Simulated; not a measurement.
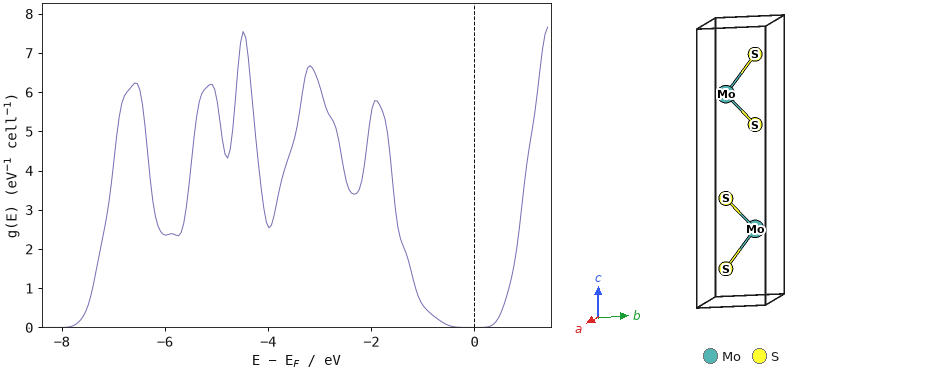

Density of states, beside the structure. Energies are counted from the Fermi level, put mid-gap where there is a gap. The curve is built from the levels of the k mesh with Gaussians 0.3 eV wide, which also blur the band edges.

The material is MoS2, space group P6_3/mmc (No. 194), 6 atoms in the cell, biaxial (xy) strain −1.2%.

Computed with an electronic-structure code: DFT, r2SCAN, plane waves, PAW, no spin polarisation, 12×12×2 k mesh, 500 eV cutoff.

Question: Metal or insulator, going by the density of states?

Answer: There is a gap; over the k points computed it is 1.07 eV (indirect; the smallest direct gap is 1.88 eV).

Question: How wide is the upper valence band?

Answer: The upper group of valence states starts about 7.1 eV under the valence-band top (which lies at −0.5 eV on this axis), with a gap beneath it; it holds about 28 electrons a cell.

Run time: the r2SCAN single point behind this (6 atoms in its input) took 4.8 s of wall time on 4 threads of Arm Neoverse V1, with a peak memory of 0.67 GiB. The host was shared, and the program was a development build.
